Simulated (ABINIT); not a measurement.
**Single-point calculation of Mo**

- system: Mo (Im-3m, 1 atom in the cell)
- method: Kohn-Sham DFT of a periodic cell, BLYP, JTH PAW PBE v2.0, no spin polarisation (ABINIT 10.8.3)

The structure derives from a Materials Project entry.

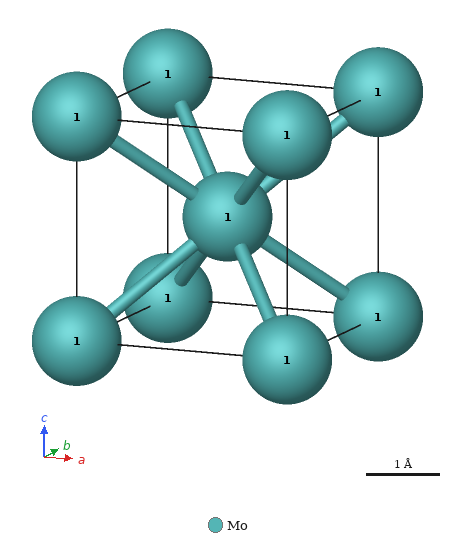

The input geometry (ball-and-stick view of the cell 2 times as large as that of the calculation, set on its symmetry axes, seen slightly off an axis; atoms are numbered from 1 in the order of the input). An atom can appear more than once, as a periodic image. Near neighbours in the periodic cell (some may lie outside the picture): Mo has 8 Mo at 2.74 Å.

### Input
```
# Pseudopotentials
pp_dirpath "./"
pseudos "Mo.GGA_PBE-JTH.xml"

# Structure
acell 3*1.0
rprim
    -2.9929651906     2.9929651906     2.9929651906
     2.9929651906    -2.9929651906     2.9929651906
     2.9929651906     2.9929651906    -2.9929651906
ntypat 1
znucl 42
natom 1
typat 1
xred
     0.0000000000     0.0000000000     0.0000000000

# Plane-wave basis
ecut 18.0
pawecutdg 36.0
pawxcdev 0

# k points
kptopt 1
ngkpt 12 12 12
nshiftk 1
shiftk 0.0 0.0 0.0

# Exchange and correlation
ixc -106131

# Bands and occupations
nband 11
occopt 3
tsmear 0.05 eV

# SCF cycle
nstep 100
tolvrs 1.0e-9

# Output
iomode 3
prtwf 0
prtden 0
prteig 0
prtebands 0
enunit 2
```

Machine: 1 thread of Arm Neoverse V2, 24 GiB of memory available, shared host.

Run as:
```bash
abinit run.abi > log 2>&1
```

### The program's output
```
.Version 10.8.3 of ABINIT
 Symmetries : space group Im -3 m (#229); Bravais cI (body-center cubic)
================================================================================
 Values of the parameters that define the memory need of the present run
     intxc =       0    ionmov =       0      iscf =      17    lmnmax =      18
     lnmax =       6     mgfft =      20  mpssoang =       3    mqgrid =    3001
     natom =       1  nloc_mem =       2    nspden =       1   nspinor =       1
    nsppol =       1      nsym =      48    n1xccc =       1    ntypat =       1
    occopt =       3   xclevel =       2
       mpw =         402          nfft =        8000          nkpt =          72
 PAW method is used; the additional fine FFT grid is defined by:
   mgfftf=        30    nfftf =     27000
================================================================================
================================================================================

--------------------------------------------------------------------------------
------------- Echo of variables that govern the present computation ------------
--------------------------------------------------------------------------------
 -outvars: echo values of preprocessed input variables --------
            acell      1.0000000000E+00  1.0000000000E+00  1.0000000000E+00 Bohr
              amu      9.59400000E+01
             ecut      1.80000000E+01 Hartree
           enunit           2
                       outvar_i_n : Printing only first  50 k-points.
              ixc     -106131
                       outvar_i_n : Printing only first  50 k-points.
         kptrlatt       12    0    0      0   12    0      0    0   12
          kptrlen      6.22076133E+01
            natom           1
            nband          11
            ngfft          20      20      20
          ngfftdg          30      30      30
             nkpt          72
            nstep         100
             nsym          48
           ntypat           1
                       prtocc : prtvol=0, do not print more k-points.
           occopt           3
        pawecutdg      3.60000000E+01 Hartree
         pawxcdev           0
           prtden           0
        prtebands           0
           prteig           0
            prtwf           0
            rprim     -2.9929651906E+00  2.9929651906E+00  2.9929651906E+00
                       2.9929651906E+00 -2.9929651906E+00  2.9929651906E+00
                       2.9929651906E+00  2.9929651906E+00 -2.9929651906E+00
          spgroup         229
           tolvrs      1.00000000E-09
           tsmear      1.83746611E-03 Hartree
            typat      1
           useylm           1
                       outvars : Printing only first  50 k-points.
            znucl       42.00000

================================================================================

 chkinp: Checking input parameters for consistency.

================================================================================
== DATASET  1 ==================================================================

--- !DatasetInfo
iteration_state: {dtset: 1, }
dimensions: {natom: 1, nkpt: 72, mband: 11, nsppol: 1, nspinor: 1, nspden: 1, mpw: 402, }
cutoff_energies: {ecut:  18.0, pawecutdg:  36.0, }
electrons: {nelect:   1.40000000E+01, charge:   0.00000000E+00, occopt:   3.00000000E+00, tsmear:   1.83746611E-03, }
meta: {optdriver: 0, ionmov: 0, optcell: 0, iscf: 17, paral_kgb: 0, }
...

 Real(R)+Recip(G) space primitive vectors, cartesian coordinates (Bohr,Bohr^-1):
 R(1)= -2.9929652  2.9929652  2.9929652  G(1)=  0.0000000  0.1670584  0.1670584
 R(2)=  2.9929652 -2.9929652  2.9929652  G(2)=  0.1670584  0.0000000  0.1670584
 R(3)=  2.9929652  2.9929652 -2.9929652  G(3)=  0.1670584  0.1670584  0.0000000
 Unit cell volume ucvol=  1.0724202E+02 bohr^3
 Angles (23,13,12)=  1.09471221E+02  1.09471221E+02  1.09471221E+02 degrees

 Coarse grid specifications (used for wave-functions):

 getcut: wavevector=  0.0000  0.0000  0.0000  ngfft=  20  20  20
         ecut(hartree)=     18.000   => boxcut(ratio)=   2.02511

 Fine grid specifications (used for densities):

 getcut: wavevector=  0.0000  0.0000  0.0000  ngfft=  30  30  30
         ecut(hartree)=     36.000   => boxcut(ratio)=   2.14261

--- Pseudopotential description ------------------------------------------------
- pspini: atom type   1  psp file is ./Mo.GGA_PBE-JTH.xml
 Pseudopotential format is: paw10
 basis_size (lnmax)=  6 (lmn_size= 18), orbitals=   0   0   1   1   2   2
 Spheres core radius: rc_sph= 2.20740211
 Shapefunction is SIN type: shapef(r)=[sin(pi*r/rshp)/(pi*r/rshp)]**2
 Radius for shape functions =  1.91008465
 Compensation charge density is not taken into account in XC energy/potential

   3.87899950E+02                                ecore*ucvol(ha*bohr**3)
--------------------------------------------------------------------------------

================================================================================

--- !BeginCycle
iteration_state: {dtset: 1, }
solver: {iscf: 17, nstep: 100, nline: 4, wfoptalg: 10, }
tolerances: {tolvrs: 1.00E-09, }
...

     iter   Etot(hartree)      deltaE(h)  residm     nres2
 ETOT  1  -68.490753623028    -6.849E+01 1.964E+00 4.311E+00
 ETOT  2  -68.789555033968    -2.988E-01 3.125E-02 9.428E-01
 ETOT  3  -68.786898284789     2.657E-03 9.909E-03 6.159E-02
 ETOT  4  -68.787167034066    -2.687E-04 2.441E-03 1.166E-02
 ETOT  5  -68.787192367873    -2.533E-05 9.774E-04 3.638E-04
 ETOT  6  -68.787193624279    -1.256E-06 9.970E-04 8.247E-06
 ETOT  7  -68.787193644155    -1.988E-08 3.394E-04 3.704E-07
 ETOT  8  -68.787193644366    -2.104E-10 6.778E-04 1.704E-07
 ETOT  9  -68.787193644415    -4.883E-11 1.884E-04 7.574E-09
 ETOT 10  -68.787193644428    -1.317E-11 5.501E-04 1.287E-10

 At SCF step   10       nres2   =  1.29E-10 < tolvrs=  1.00E-09 =>converged.

 Cartesian components of stress tensor (hartree/bohr^3)
  sigma(1 1)= -2.90109890E-04  sigma(3 2)=  0.00000000E+00
  sigma(2 2)= -2.90109890E-04  sigma(3 1)=  0.00000000E+00
  sigma(3 3)= -2.90109890E-04  sigma(2 1)=  0.00000000E+00

--- !ResultsGS
iteration_state: {dtset: 1, }
comment   : Summary of ground state results
lattice_vectors:
- [ -2.9929652,   2.9929652,   2.9929652, ]
- [  2.9929652,  -2.9929652,   2.9929652, ]
- [  2.9929652,   2.9929652,  -2.9929652, ]
lattice_lengths: [   5.18397,    5.18397,    5.18397, ]
lattice_angles: [109.471, 109.471, 109.471, ] # degrees, (23, 13, 12)
lattice_volume:   1.0724202E+02
convergence: {deltae: -1.317E-11, res2:  1.287E-10, residm:  5.501E-04, diffor: null, }
etotal    :  -6.87871936E+01
entropy   :   0.00000000E+00
fermie    :   5.11046956E-01
cartesian_stress_tensor: # hartree/bohr^3
- [ -2.90109890E-04,   0.00000000E+00,   0.00000000E+00, ]
- [  0.00000000E+00,  -2.90109890E-04,   0.00000000E+00, ]
- [  0.00000000E+00,   0.00000000E+00,  -2.90109890E-04, ]
pressure_GPa:   8.5353E+00
xred      :
- [  0.0000E+00,   0.0000E+00,   0.0000E+00, Mo]
cartesian_forces: # hartree/bohr
- [ -0.00000000E+00,  -0.00000000E+00,  -0.00000000E+00, ]
force_length_stats: {min:   0.00000000E+00, max:   0.00000000E+00, mean:   0.00000000E+00, }
...

 Integrated electronic density in atomic spheres:
 ------------------------------------------------
 Atom  Sphere_radius  Integrated_density
    1        2.20740         11.30482556

================================================================================

 ----iterations are completed or convergence reached----

 Mean square residual over all n,k,spin=   15.376E-07; max=  55.010E-05
 reduced coordinates (array xred) for    1 atoms
       0.000000000000      0.000000000000      0.000000000000
 rms dE/dt=  0.0000E+00; max dE/dt=  0.0000E+00; dE/dt below (all hartree)
    1       0.000000000000      0.000000000000      0.000000000000

 cartesian coordinates (angstrom) at end:
    1      0.00000000000000     0.00000000000000     0.00000000000000

 cartesian forces (hartree/bohr) at end:
    1     -0.00000000000000    -0.00000000000000    -0.00000000000000
 frms,max,avg= 0.0000000E+00 0.0000000E+00   0.000E+00  0.000E+00  0.000E+00 h/b

 cartesian forces (eV/Angstrom) at end:
    1     -0.00000000000000    -0.00000000000000    -0.00000000000000
 frms,max,avg= 0.0000000E+00 0.0000000E+00   0.000E+00  0.000E+00  0.000E+00 e/A
 length scales=  1.000000000000  1.000000000000  1.000000000000 bohr
              =  0.529177210544  0.529177210544  0.529177210544 angstroms
 Fermi (or HOMO) energy (hartree) =   0.51105   Average Vxc (hartree)=  -0.43947
 Eigenvalues (hartree) for nkpt=  72  k points:
 kpt#   1, nband= 11, wtk=  0.00058, kpt=  0.0000  0.0000  0.0000 (reduced coord)
  -1.74170   -0.76040   -0.76040   -0.76040    0.25477    0.46147    0.46147    0.46147
   0.57139    0.57139    1.07099
      occupation numbers for kpt#   1
   2.00000    2.00000    2.00000    2.00000    2.00000    2.00000    2.00000    2.00000
   0.00000    0.00000    0.00000
 prteigrs : prtvol=0 or 1, do not print more k-points.

 Fermi (or HOMO) energy (eV) =  13.90630   Average Vxc (eV)= -11.95859
 Eigenvalues (   eV  ) for nkpt=  72  k points:
 kpt#   1, nband= 11, wtk=  0.00058, kpt=  0.0000  0.0000  0.0000 (reduced coord)
 -47.39396  -20.69163  -20.69163  -20.69163    6.93251   12.55736   12.55736   12.55736
  15.54845   15.54845   29.14308
 prteigrs : prtvol=0 or 1, do not print more k-points.

--- !EnergyTerms
iteration_state     : {dtset: 1, }
comment             : Components of total free energy in Hartree
kinetic             :  9.67648253216035E+00
hartree             :  1.04111785526083E+01
xc                  : -3.74893370881911E+00
Ewald energy        : -5.95805255557276E+01
psp_core            :  3.61705185333729E+00
local_psp           : -3.76470642978549E+01
PAW spherical_terms :  8.48471136545445E+00
internal            : -6.87870992588412E+01
'-kT*entropy'       : -9.17981064532271E-05
total_energy        : -6.87871910569477E+01
total_energy_eV     : -1.87179482462669E+03
...

--- !EnergyTermsDC
iteration_state     : {dtset: 1, }
comment             : '"Double-counting" decomposition of free energy'
band_energy         : -5.69785908208729E+00
Ewald energy        : -5.95805255557276E+01
psp_core            :  3.61705185333729E+00
xc_dc               : -9.26173255149779E+00
PAW spherical_terms :  2.13596348965421E+00
internal            : -6.87871018463212E+01
'-kT*entropy'       : -9.17981064532271E-05
total_energy_dc     : -6.87871936444277E+01
total_energy_dc_eV  : -1.87179489503561E+03
...

--- !EnergyTermsWithPAWCore
iteration_state     : {dtset: 1, }
comment             : 'Components of total free energy, including PAW core contributions'
Total energy        : -4.04949654247440E+03
Total energy DC     : -4.04949654506188E+03
Total energy (eV)   : -1.10192414519035E+05
Total energy DC (eV): -1.10192414589444E+05
...

 Cartesian components of stress tensor (hartree/bohr^3)
  sigma(1 1)= -2.90109890E-04  sigma(3 2)=  0.00000000E+00
  sigma(2 2)= -2.90109890E-04  sigma(3 1)=  0.00000000E+00
  sigma(3 3)= -2.90109890E-04  sigma(2 1)=  0.00000000E+00

-Cartesian components of stress tensor (GPa)         [Pressure=  8.5353E+00 GPa]
- sigma(1 1)= -8.53532766E+00  sigma(3 2)=  0.00000000E+00
- sigma(2 2)= -8.53532766E+00  sigma(3 1)=  0.00000000E+00
- sigma(3 3)= -8.53532766E+00  sigma(2 1)=  0.00000000E+00

== END DATASET(S) ==============================================================
================================================================================

 -outvars: echo values of variables after computation  --------
            acell      1.0000000000E+00  1.0000000000E+00  1.0000000000E+00 Bohr
           etotal     -6.8787193644E+01
            fcart     -0.0000000000E+00 -0.0000000000E+00 -0.0000000000E+00
            rprim     -2.9929651906E+00  2.9929651906E+00  2.9929651906E+00
                       2.9929651906E+00 -2.9929651906E+00  2.9929651906E+00
                       2.9929651906E+00  2.9929651906E+00 -2.9929651906E+00
           strten     -2.9010989043E-04 -2.9010989043E-04 -2.9010989043E-04
                       0.0000000000E+00  0.0000000000E+00  0.0000000000E+00
 Calculation completed.
```

### Results in brief

```json
{"quantity": "outcome", "value": "converged"}
{"quantity": "space group (tolerance 0.01 Å)", "value": "Im-3m (229)"}
{"quantity": "electrons treated", "value": "14"}
{"quantity": "free energy", "value": "−1871.7949 eV"}
{"quantity": "Fermi energy", "value": "13.906 eV"}
{"quantity": "gap on the k-point mesh", "value": "none (metallic)"}
{"quantity": "pressure", "value": "8.54 GPa"}
{"quantity": "largest force (length of the vector)", "value": "under 0.001 eV/Å"}
{"quantity": "wall time", "value": "8.1 s"}
{"quantity": "peak memory", "value": "0.09 GiB"}
```

### Remarks

The cell is under a pressure of 8.5 GPa at this level, so it is not at its volume of zero pressure.
